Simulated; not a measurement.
## Electronic structure of LiAl₆As₆ (cell charge +1, with a compensating background) (cell with a defect) in real space

The calculation's input:

```
crystal:
  lattice:
    - [0.0, 0.0, -6.6411715134]
    - [0.0, -7.0003498325, 0.0]
    - [-6.0624807904, 3.5001749163, 0.0]
  atoms:
    - { symbol: Al, position: [0.9993048796, 0.3333333333, 0.3333333333] }
    - { symbol: Al, position: [0.9993048796, 0.0, 0.6666666667] }
    - { symbol: Al, position: [0.9993048796, 0.6666666667, 1.0] }
    - { symbol: Al, position: [0.4993048796, 0.3333333333, 0.0] }
    - { symbol: Al, position: [0.4993048796, 0.0, 0.3333333333] }
    - { symbol: Al, position: [0.4993048796, 0.6666666667, 0.6666666667] }
    - { symbol: As, position: [0.6246951204, 0.3333333333, 0.3333333333] }
    - { symbol: As, position: [0.6246951204, 0.0, 0.6666666667] }
    - { symbol: As, position: [0.6246951204, 0.6666666667, 1.0] }
    - { symbol: As, position: [0.1246951204, 0.3333333333, 0.0] }
    - { symbol: As, position: [0.1246951204, 0.0, 0.3333333333] }
    - { symbol: As, position: [0.1246951204, 0.6666666667, 0.6666666667] }
    - { symbol: Li, position: [0.5682816524, -0.0239581914, -0.030693537] }
total_charge: 1
basis:
  ecutwfc: 420
  xc_grid: 2
kpoints:
  mp_grid: { grid: [2, 3, 3], shift: [0.5, 0.0, 0.0] }
hamiltonian:
  xc: pbe
scf:
  occupations: { method: gaussian, width: 0.02 }
output:
  forces: true
  stress: false
  eigenvalues: true
  write_density: true
  write_potential: true
  elf: true
  volumetric_format: npy
relax:
  adjacent_minimum: "off"
  f_tol: 0.02
  max_steps: 60
```

Run with:

```sh
dft run input.yaml --threads 4 --pin off --max-ram 10240MiB --backend cpu --events-out ev --progress --plain --runs-dir out
```

The fields are those of the run's last geometry, not of the input's.

Theory: DFT PBE, scalar-relativistic, plane waves, PAW.

The density is the valence pseudo-density of a PAW calculation; it isn't the true density close to the nuclei.

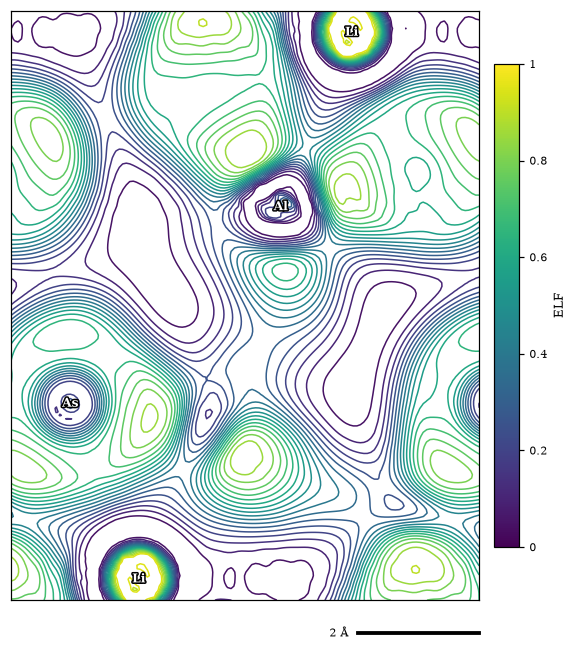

Figure 1. Electron localisation function on the (101̄) plane of the calculation cell.

Describe what can be read from this map.

The plane passes through Al, As and Li nuclei. Atoms just off the plane (Al, 0.7 Å away and As, 0.7 Å away) can leave unmarked features too. The features right at Li lie inside the PAW spheres, where the map follows smoothed inner orbitals and isn't to be read closely.

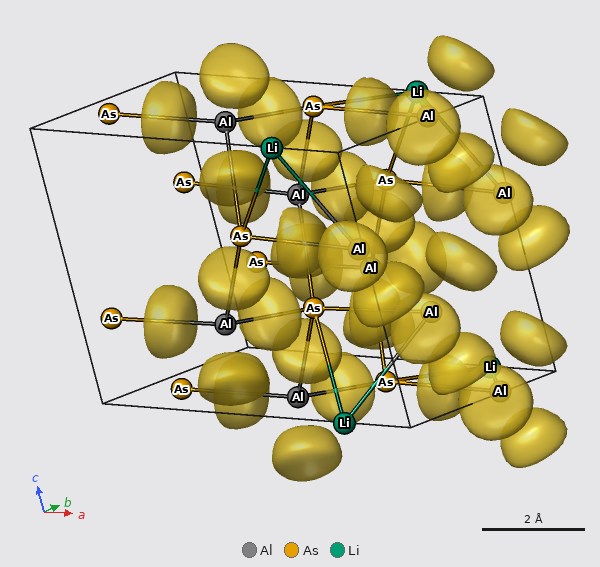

Figure 2. Isosurface of the electron localisation function at 0.75 (yellow), seen slightly off an axis. Only the valence region is drawn (cores and ρ < 0.01 e/Å³ removed). Sticks mark near contacts.

Identify the bonds, lone pairs and shells in this picture.

At this value the surface marks out 24 regions between bonded Al–As atoms (shared pairs), counted in one cell of 13 atoms. Regions shared between cells count once. Along the contacts the grid gives the following. Al–As (2.43 Å): the ELF is about 0.90 at the midpoint. Li–As (2.63 Å): the ELF peaks at about 0.65 in the valence shell of As, 1.2 Å from its nucleus, and is about 0.60 at the midpoint.

Metal or insulator at this level of theory?

It is gapped, with a Kohn–Sham gap of 2.0 eV on the k-point mesh, an upper bound to the gap of this method.

A run of the PBE relaxation behind this (13 atoms in its input) needed 54 s on 4 threads of Arm Neoverse V2, with a peak memory of 0.76 GiB. The host was shared with other jobs. The program was a development build.
